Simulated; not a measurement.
## Geometry relaxation, with input and output: LaCoAsO

- system: LaCoAsO (8 atoms in the cell)
- method: DFT PBE+U, scalar-relativistic, plane waves, PAW, Ueff = 3.3 eV on Co d, spin-polarised

The structure derives from a Materials Project entry. Figures and captions count atoms from 1; the log counts them from 0 in places.

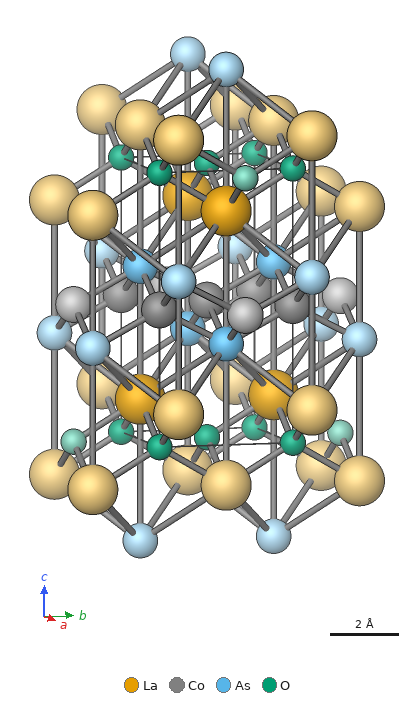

Figure 1. The structure as given in the input (ball-and-stick view of the cell of the calculation, seen slightly off an axis; neighbours outside the cell are drawn fainter).

**The input**
```yaml
crystal:
  lattice:
    - [4.1244907138, 0.0, 0.0]
    - [0.0, 4.1244907138, 0.0]
    - [0.0, 0.0, 8.2088656011]
  atoms:
    - { symbol: La, position: [0.0, 0.5, 0.8531908364] }
    - { symbol: La, position: [0.5, 0.0, 0.1468091636] }
    - { symbol: Co, position: [0.0, 0.0, 0.5], spin: 0.86 }
    - { symbol: Co, position: [0.5, 0.5, 0.5], spin: 0.86 }
    - { symbol: As, position: [0.0, 0.5, 0.3686714894] }
    - { symbol: As, position: [0.5, 0.0, 0.6313285106] }
    - { symbol: O, position: [0.0, 0.0, 0.0] }
    - { symbol: O, position: [0.5, 0.5, 0.0] }
basis:
  ecutwfc: 420
  ecutrho_ratio: 4
kpoints:
  mp_grid: { grid: [6, 6, 4] }
hamiltonian:
  xc: pbe
  hubbard: { sites: [{ species: Co, l: d, u_eff: 3.3 }] }
scf:
  occupations: { method: gaussian, width: 0.05 }
  lower_state_search: "off"
output:
  forces: true
  stress: true
  eigenvalues: true
  populations: true
magnetization:
  spin_polarized: true
relax:
  f_tol: 0.01
  max_steps: 40
  cell: { stress_tol: 0.1, fix: [volume] }
checkpoint:
  read: start.run
  write: ck
  compress: false
  write_wavefunctions: false
  write_every: 100000
```

Run as:
```bash
dft run input.yaml --threads 4 --pin off --max-ram 10240MiB --backend cpu --events-out ev --progress --plain --runs-dir out
```

**Output**
```
Warning: checkpoint.read: spin seed differs: saved 3ee70899eb88…, current 4a7c6cd551fa…; the loaded state replaces the seed-built initial guess (but the starting_ns of a DFT+U solve that opens without the state's occupation matrices), so the run may converge into the producing seed's basin, or, where the symmetry group that follows from this deck's starting moments and starting_ns does not hold the saved magnetisation, lose that magnetisation at its first build. Where atoms have moved since the state was saved, this difference can also decide whether moments are moved with them. A self-consistent run of this deck without the state starts from its starting moments and, under a DFT+U term, its starting_ns
La: projections on atomic orbitals take those of the free atom [Kr 4d10] 4f0 5s2 5p6 5d1 6s2, of charge +0.00 (hamiltonian.pseudopotentials.projection_atoms); the dataset's partial waves leave at most 1.9e-5 of an orbital's norm unspanned inside its sphere
Co: projections on atomic orbitals take those of the free atom [Ne] 3s2 3p6 3d7 4s2, of charge +0.00 (hamiltonian.pseudopotentials.projection_atoms); the dataset's partial waves leave at most 1.4e-6 of an orbital's norm unspanned inside its sphere
As: projections on atomic orbitals take those of the free atom [Ar] 3d10 4s2 4p3, of charge +0.00 (hamiltonian.pseudopotentials.projection_atoms); the dataset's partial waves leave at most 1.7e-6 of an orbital's norm unspanned inside its sphere
O: projections on atomic orbitals take those of the free atom [He] 2s2 2p4, of charge +0.00 (hamiltonian.pseudopotentials.projection_atoms); the dataset's partial waves leave at most 1.9e-8 of an orbital's norm unspanned inside its sphere
Engine: dft, x86_64-unknown-linux-gnu
Pseudopotentials: kind: paw
Pseudopotential: La, paw, valence charge 11, recommended cutoff 420 eV (normal), La.paw
Pseudopotential: Co, paw, valence charge 17, recommended cutoff 420 eV (normal), Co.paw
Pseudopotential: As, paw, valence charge 15, recommended cutoff 420 eV (normal), As.paw
Pseudopotential: O, paw, valence charge 6, recommended cutoff 420 eV (normal), O.paw
Functional definition: PBE
  parameter kappa = 0.804
  parameter beta = 0.06672455060314922
  exchange = pbe_x(kappa = kappa, mu = beta*pi^2/3)
  correlation = pbe_c(beta = beta)
Crystal: 8 atoms, lattice volume = 139.644 Å³
Basis set: ecut = 420 eV, 2731 PW (Γ), exchange–correlation on 60×60×120 points (8 copies of the dense FFT grid, shifted against one another)
Bands: 60, of which v1, the nominal top of the filled ones, is band 49 counted from 1 (48 counted from 0)
Symmetry: 16 space group operations
Space group: P4/nmm (ITA 129), of the structure as read, at distance tolerance 5.2e-5 Å
Magnetic group: BNS 129.411 (UNI 1071), of the structure as read, at distance tolerance 5.2e-5 Å
k-points: 30 of 144
Non-local potential: La, projectors of the file, l = 0: 3, l = 1: 2, l = 2: 2, l = 3: 3
Non-local potential: Co, projectors of the file, l = 0: 3, l = 1: 2, l = 2: 3, l = 3: 1
Non-local potential: As, projectors of the file, l = 0: 2, l = 1: 2, l = 2: 3, l = 3: 1
Non-local potential: O, projectors of the file, l = 0: 2, l = 1: 2, l = 2: 1
PAW form: soft (Blöchl's): semilocal exchange-correlation on the pseudo side does not see the compensation charge
PAW one-centre angular grid: La, 590 points (default); XC on 64 Gauss nodes
PAW one-centre angular grid: Co, 590 points (default); XC on 64 Gauss nodes
PAW one-centre angular grid: As, 590 points (default); XC on 64 Gauss nodes
PAW one-centre angular grid: O, 110 points (default); XC on 64 Gauss nodes
Initial density: read from a saved state, or passed on in memory by an earlier SCF of this step, an earlier step, the calling program or the single point that the run made first
Stability of the state it starts from, as read at its close in the collinear treatment: not read, because at the end of the SCF the Hubbard occupations were still held fixed (held_rows); its run was given moments
Starting moments: Σ|m| = 1.72 μB on 2 of 8 sites; this step starts from the density that it was given
Initial wavefunctions: pseudopotential atomic-orbital guess
Functional: x = pbe(κ = 0.804, μ = 0.2195149727645171), c = pbe(β = 0.06672455060314922)
iter 1 solved again at ethr=3.25e-7 eV; its pass at ethr=3.10e-3 eV (dr2=3.18e-4 eV) is discarded
SCF iter   1: F=—  HF=-33604.764040 eV  |F-HF|=—  |Δ(HF+E_count)|=         —  Δρ=3.48e-7 (↑2.70e-7 ↓3.48e-7)  dr2=2.95e-10  dr2_m=1.64e-11  M=1.432 μB ∫|m|=1.769 μB  β_m=0.30  ethr=3.25e-7  ⟨swp⟩=3.9  Hψ=25024  notcnv=0
eigensolver tolerance schedule: the retry pair's looser diagonalisation over-reported the residual by 1077159.83 of it (diagonalisation noise at an unbounded share of the residual, at the tolerance the schedule requests for it); recorded, not acted on — ethr = c·dr2/N_el stays at c = 1.0e-1
preconditioner: auto → Resta (q_TF=auto, 2.572 Å⁻¹)  ε∞=7.4  [insulator: Δε(μ)=0.086 eV  Ē_g=9.466 eV  σ=0.050 eV  W_gap=0.77  n_scr=38 (ndim 8)  ℏωp=23.9 eV  f_vac=0.001  D(μ)=0.82/eV (n_scr^D=2)  ε∞_Penn≈7.4]
spin=Collinear: Resta preconditioning applied to the charge; magnetization (m = ρ↑ − ρ↓) channel mixes plain (no charge-response kernel on spin).
SCF iter   2: F=—  HF=-33604.764031 eV  |F-HF|=—  |Δ(HF+E_count)|=   8.60e-6  Δρ=4.13e-7 (↑3.67e-7 ↓4.13e-7)  dr2=6.02e-10  dr2_m=1.28e-12  M=1.432 μB ∫|m|=1.769 μB  β_m=0.30  ethr=1.00e-12  ⟨swp⟩=10.1  Hψ=16494  notcnv=0
SCF iter   3: F=-33604.764031 eV  HF=-33604.764031 eV  |F-HF|=3.64e-11  |Δ(HF+E_count)|=  5.82e-11  Δρ=1.11e-7 (↑1.07e-7 ↓1.11e-7)  dr2=4.07e-11  dr2_m=4.33e-13  M=1.432 μB ∫|m|=1.769 μB  ethr=1.00e-12  ⟨swp⟩=1.0  Hψ=7582  notcnv=0
SCF 1 converged in 3 iterations: F = -33604.764031 eV  dr2 = 4.07e-11
  greatest PAW one-centre occupation: 1.002 electrons in one spin orbital (limit 2), on the Co atom at site 3 (counted from 0), in its partial waves of l = 1
relax step   1: F+E_penalty+E_count = -33604.76403133 eV  Δ(F+E_penalty+E_count) = +0.000e0 eV  max|allowed force component| = 6.928e-3 eV/Å  Δτ_max = 0.0000 Å  P = +0.323 GPa  Ω = 139.644 Å³  fix = [volume]  reactions: volume +0.323 GPa  (3 SCF iters, dr2 threshold 1.00e-7 eV, accepted)
Initial density: handed on by an earlier stage of this run
Initial wavefunctions: pseudopotential atomic-orbital guess (no wavefunctions were taken with the density)
iter 1 solved again at ethr=3.25e-7 eV; its pass at ethr=3.10e-3 eV (dr2=3.18e-4 eV) is discarded
SCF iter   1: F=—  HF=-33604.764036 eV  |F-HF|=—  |Δ(HF+E_count)|=         —  Δρ=2.43e-7 (↑1.83e-7 ↓2.43e-7)  dr2=1.32e-10  dr2_m=1.18e-11  M=1.432 μB ∫|m|=1.769 μB  β_m=0.30  ethr=3.25e-7  ⟨swp⟩=3.9  Hψ=25025  notcnv=0
eigensolver tolerance schedule: the retry pair's looser diagonalisation over-reported the residual by 2412565.73 of it (diagonalisation noise at an unbounded share of the residual, at the tolerance the schedule requests for it); recorded, not acted on — ethr = c·dr2/N_el stays at c = 1.0e-1
spin=Collinear: Resta preconditioning applied to the charge; magnetization (m = ρ↑ − ρ↓) channel mixes plain (no charge-response kernel on spin).
SCF iter   2: F=—  HF=-33604.764031 eV  |F-HF|=—  |Δ(HF+E_count)|=   5.05e-6  Δρ=3.55e-7 (↑3.06e-7 ↓3.55e-7)  dr2=4.09e-10  dr2_m=2.44e-12  M=1.432 μB ∫|m|=1.769 μB  β_m=0.30  ethr=1.00e-12  ⟨swp⟩=12.0  Hψ=21867  notcnv=0
SCF iter   3: F=-33604.764031 eV  HF=-33604.764031 eV  |F-HF|=4.37e-11  |Δ(HF+E_count)|=  4.37e-11  Δρ=1.31e-7 (↑1.26e-7 ↓1.31e-7)  dr2=5.31e-11  dr2_m=1.32e-12  M=1.432 μB ∫|m|=1.769 μB  ethr=1.00e-12  ⟨swp⟩=2.9  Hψ=11444  notcnv=0
SCF 2 converged in 3 iterations: F = -33604.764031 eV  dr2 = 5.31e-11
relax step   2: F+E_penalty+E_count = -33604.76403133 eV  Δ(F+E_penalty+E_count) = +7.276e-12 eV  max|allowed force component| = 6.928e-3 eV/Å  Δτ_max = 0.0000 Å  P = +0.323 GPa  Ω = 139.644 Å³  fix = [volume]  reactions: volume +0.323 GPa  stress off target by 8.05e-3 GPa on what of the cell is left free  SCF on the basis re-selected at this cell (its energy is not comparable with the rows above)  (3 SCF iters)
basis re-selected at this cell: Δ(F+E_penalty+E_count) = +7.276e-12 eV, ΔP = +0.000 GPa vs the last step (what re-selecting the basis moved, of the pressure what is left beyond the Pulay correction that the steps carried, after the strain that the cell walked since its last selection, with what the two solves' SCF thresholds leave and, on support functions, any second-order correction that the steps lacked; it is no measure of the basis error at this ecutwfc). This SCF's stress stands 8.05e-3 GPa from its target on what of the cell is left free (relax.cell.stress_tol is 1.00e-1 GPa) and its largest allowed force component is 6.93e-3 eV/Å (relax.f_tol is 1.00e-2 eV/Å): within both
SCF converged after 3 iterations
Magnetization: 1.4316 μB (49.7158 up, 48.2842 down)
Absolute magnetization: 1.7703 μB (∫|ρ↑−ρ↓|, with the PAW one-centre terms)
Spin contamination: 0.1036 ħ² per cell (⟨S²⟩ above its minimum at these occupations)
Per-site moments (μB) at R_I (Å): [(-0.001224529029336403, 0.9852802649337039), (-0.0012245290293362418, 0.9852802649337038), (0.7826826969317325, 0.9598995686221712), (0.7826826969317324, 0.9598995686221712), (-0.01843973689285115, 0.9598995686221712), (-0.01843973689285115, 0.9598995686221712), (-0.0024493895086778244, 0.9852802649337038), (-0.0024493895086780118, 0.9852802649337038)]
Free energy (F): -33604.764031 eV
Harris-Foulkes:  -33604.764031 eV  (|F-HF|=4.37e-11)
Internal energy: -33604.763006 eV  (E = F + TS)
E sigma→0 (E₀):  -33604.763519 eV
Entropy (-TS):   -0.001026 eV (-0.128 meV/atom)
Fermi energy:    12.561117 eV
--- Per-component energies (eV) ---
  E_band       = -1075.783473
  E_kinetic    = 1855.900962
  E_local      = -15294.788474  (includes V_loc(G=0)·N_el)
  E_nonlocal   = -125.286216
  E_hartree    = 7149.691596
  E_xc         = -904.479569
  E_vxc        = -1054.825993  (∫ρ·V_xc dr)
  E_hubbard    = 4.356838  (on-site DFT+U / exact-exchange correction)
  E_vhub       = -17.877313  (the Hubbard potential's part of the band-sum identity)
  E_paw        = -17865.175236  (= ΣΔE_a)
  E_vpaw       = -738.295061  (= ΣTr[D̂ρ^β])
  E_aug_tail   = 0.005096  (compensation charges beyond the density's cutoff)
  E_ewald      = -8424.988003
  E_smearing   = -0.001026  (= −TS)
  E_closure    = -0.000000  (closes the sum)
  Σ components = -33604.764031   (vs F -33604.764031, Δ=0.00e0)
--- Forces (eV/Å), atoms counted from 1 ---
  atom   1  La     0.00000000     0.00000000    -0.00146114
  atom   2  La     0.00000000     0.00000000     0.00146114
  atom   3  Co     0.00000000     0.00000000    -0.00000000
  atom   4  Co     0.00000000     0.00000000     0.00000000
  atom   5  As     0.00000000     0.00000000     0.00692836
  atom   6  As     0.00000000     0.00000000    -0.00692836
  atom   7  O      0.00000000     0.00000000     0.00000000
  atom   8  O      0.00000000     0.00000000     0.00000000
  max |Σ_I F_I| component: 1.12e-16 eV/Å
--- Stress (GPa, compression-positive) ---
        0.319245       0.000000       0.000000
        0.000000       0.319245       0.000000
        0.000000       0.000000       0.331322
  P = ⅓ Tr σ = 0.3233 GPa (3.233 kbar)
--- Band table (eV; the first three rows and the last of 60) ---
  k-point 0 ↑: bands = ["-81.6073", "-81.6024", "-45.2943", "-45.2943", "-45.2646", "-45.2646", "-44.2592", "-44.2529", "-22.8196", "-22.8196", "-22.8174", "-22.8174", "-22.8147", "-22.8128", "-22.8128", "-22.8119", "-22.7987", "-22.7950", "-19.5059", "-19.3002", "-6.5488", "-5.3667", "-3.3990", "-3.3990", "-2.9934", "-2.9241", "-2.9241", "-1.8837", "0.5615", "1.9291", "7.5454", "8.1305", "8.3079", "8.3284", "8.3284", "8.3935", "8.7591", "8.7591", "8.9519", "9.4948", "9.4948", "9.7190", "9.7190", "10.4489", "10.7733", "11.0167", "11.5743", "11.5743", "11.7887", "14.3613", "14.3982", "14.7478", "14.7478", "14.8077", "15.1728", "15.2437", "15.4241", "15.4241", "15.4570", "15.4570"]
  k-point 1 ↑: bands = ["-81.6073", "-81.6024", "-45.2943", "-45.2943", "-45.2646", "-45.2646", "-44.2592", "-44.2529", "-22.8196", "-22.8196", "-22.8174", "-22.8174", "-22.8147", "-22.8128", "-22.8128", "-22.8119", "-22.7987", "-22.7950", "-19.5058", "-19.3004", "-6.5475", "-5.3667", "-3.3991", "-3.3991", "-3.0216", "-2.9241", "-2.9241", "-1.8383", "0.5347", "1.9441", "7.3917", "8.1195", "8.2950", "8.2950", "8.3512", "8.3936", "8.8601", "8.8601", "9.0693", "9.3397", "9.3397", "9.8099", "9.8099", "10.4489", "10.8176", "11.0165", "11.5804", "11.5804", "11.8746", "14.1345", "14.3556", "14.6486", "14.6486", "14.7983", "15.1724", "15.2066", "15.4807", "15.4807", "15.5158", "15.5158"]
  k-point 2 ↑: bands = ["-81.6072", "-81.6024", "-45.2943", "-45.2943", "-45.2646", "-45.2646", "-44.2592", "-44.2529", "-22.8196", "-22.8196", "-22.8174", "-22.8174", "-22.8147", "-22.8128", "-22.8128", "-22.8119", "-22.7987", "-22.7950", "-19.5057", "-19.3006", "-6.5462", "-5.3667", "-3.3991", "-3.3991", "-3.0480", "-2.9240", "-2.9240", "-1.7941", "0.5077", "1.9590", "7.2678", "8.1090", "8.2681", "8.2681", "8.3719", "8.3936", "9.0360", "9.0360", "9.1390", "9.1390", "9.1776", "9.8650", "9.8650", "10.4489", "10.8630", "11.0162", "11.5870", "11.5870", "11.9731", "13.9284", "14.3092", "14.5654", "14.5654", "14.7902", "15.1720", "15.2216", "15.5251", "15.5304", "15.5304", "15.5321"]
  k-point 29 ↓: bands = ["-80.6663", "-80.6663", "-44.1890", "-44.1890", "-44.1512", "-44.1512", "-43.7379", "-43.7379", "-22.8271", "-22.8271", "-22.8238", "-22.8238", "-22.8183", "-22.8183", "-22.8136", "-22.8136", "-22.8015", "-22.8015", "-19.3214", "-19.3214", "-6.9765", "-6.9765", "-3.2975", "-3.2975", "-3.2464", "-3.2464", "-1.2885", "-1.2885", "1.7962", "1.7962", "7.3362", "7.3362", "8.0233", "8.0233", "9.3350", "9.3350", "9.4583", "9.4583", "9.7236", "9.7236", "10.2380", "10.2380", "11.2070", "11.2070", "11.2136", "11.2136", "11.6529", "11.6529", "11.7189", "11.7189", "14.0351", "14.0351", "15.2664", "15.2664", "15.3664", "15.3664", "15.4276", "15.4276", "15.5998", "15.5998"]
Occupation matrices written to [file]
--- Relaxed structure (1 steps of the walk, 1 accepted, 1 SCFs on fresh bases) ---
  F+E_penalty+E_count = -33604.76403133 eV   max|allowed force component| = 6.928e-3 eV/Å   (the final SCF, on the basis selected at the relaxed cell)
  cell:  # Å, volume = 139.6445 Å³
    - [4.1244907138, 0.0, 0.0]
    - [0.0, 4.1244907138, 0.0]
    - [0.0, 0.0, 8.2088656011]
  atoms:
    - { symbol: La, position: [0.0, 0.5, 0.8531908364] }
    - { symbol: La, position: [0.5, 0.0, 0.1468091636] }
    - { symbol: Co, position: [0.0, 0.0, 0.5] }
    - { symbol: Co, position: [0.5, 0.5, 0.5] }
    - { symbol: As, position: [0.0, 0.5, 0.3686714894] }
    - { symbol: As, position: [0.5, 0.0, 0.6313285106] }
    - { symbol: O, position: [0.0, 0.0, 0.0] }
    - { symbol: O, position: [0.5, 0.5, 0.0] }
--- Löwdin populations: 8 sites ---
  site symbol       q [e]    m [muB]
     0     La     10.2987    -0.0079
     1     La     10.2987    -0.0079
     2     Co     16.6190     0.7800
     3     Co     16.6190     0.7800
     4     As     15.3341    -0.0265
     5     As     15.3341    -0.0265
     6      O      6.5020    -0.0026
     7      O      6.5020    -0.0026
  spilling = 0.005026 (of n_electrons = 98.000000)
```

**Trajectory as extended XYZ (Å, eV, eV/Å), 2 frames, from step=1 to step=2**
```
8
Lattice="4.1245 0.0000 0.0000 0.0000 4.1245 0.0000 0.0000 0.0000 8.2089" Properties=species:S:1:pos:R:3:forces:R:3 step=1 energy=-33604.76403 pressure_GPa=0.32
La    0.0000    2.0622    7.0037    0.0000   0.0000  -0.0015
La    2.0622    0.0000    1.2051    0.0000   0.0000   0.0015
Co    0.0000    0.0000    4.1044    0.0000   0.0000   0.0000
Co    2.0622    2.0622    4.1044    0.0000   0.0000   0.0000
As    0.0000    2.0622    3.0264    0.0000   0.0000   0.0069
As    2.0622    0.0000    5.1825    0.0000   0.0000  -0.0069
O     0.0000    0.0000    0.0000    0.0000   0.0000   0.0000
O     2.0622    2.0622    0.0000    0.0000   0.0000   0.0000
8
Lattice="4.1245 0.0000 0.0000 0.0000 4.1245 0.0000 0.0000 0.0000 8.2089" Properties=species:S:1:pos:R:3:forces:R:3 step=2 energy=-33604.76403 pressure_GPa=0.32
La    0.0000    2.0622    7.0037    0.0000   0.0000  -0.0015
La    2.0622    0.0000    1.2051    0.0000   0.0000   0.0015
Co    0.0000    0.0000    4.1044    0.0000   0.0000   0.0000
Co    2.0622    2.0622    4.1044    0.0000   0.0000   0.0000
As    0.0000    2.0622    3.0264    0.0000   0.0000   0.0069
As    2.0622    0.0000    5.1825    0.0000   0.0000  -0.0069
O     0.0000    0.0000    0.0000    0.0000   0.0000   0.0000
O     2.0622    2.0622    0.0000    0.0000   0.0000   0.0000
```

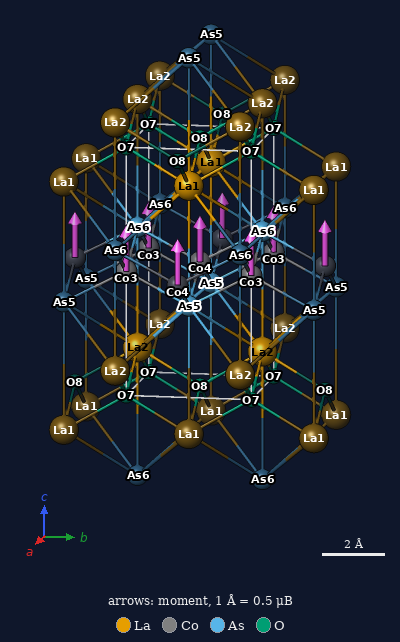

Figure 2. Magnetic moments of the sites as pink arrows (ball-and-stick view of the cell of the calculation, seen slightly off an axis; neighbours outside the cell are drawn fainter; atoms are numbered from 1 in the order of the input); small moments hardly show. The run is collinear, so the axis drawn is arbitrary. Site moments: Co3, Co4 (0.78 μB). They are counted near the atoms and needn't add up to the moment of the cell.

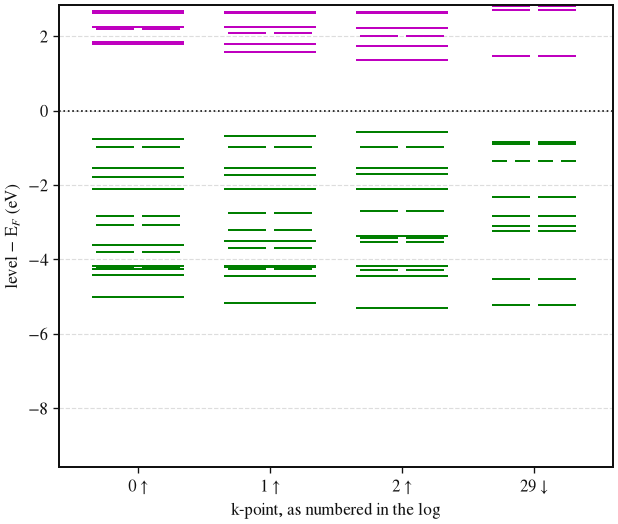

Figure 3. Kohn–Sham levels near the Fermi level (dotted) at the few k-points that the log prints; levels within 0.02 eV of each other stand side by side. The system is metallic on the full mesh.

**Summary**

| quantity | value |
| --- | --- |
| outcome | converged |
| space group (tolerance 0.01 Å) | P4/nmm (129) |
| electrons treated | 98 |
| free energy | −33604.7640 eV |
| Fermi energy | 12.561 eV |
| gap on the k-point mesh | none (metallic) |
| net moment of the cell | 1.43 μB |
| integrated absolute moment | 1.77 μB |
| pressure | 0.32 GPa |
| final volume | 139.64 Å³ |
| largest force (length of the vector) at the end | 0.007 eV/Å |
| final cell | a = 4.124 Å, b = 4.124 Å, c = 8.209 Å, α = 90.00°, β = 90.00°, γ = 90.00° |
| hardware | 4 threads of Intel Xeon @ 2.70GHz, 189 GiB of memory available, shared host |
| wall time | 30 s (CPU time 1.7 min) |
| peak memory | 1.1 GiB |
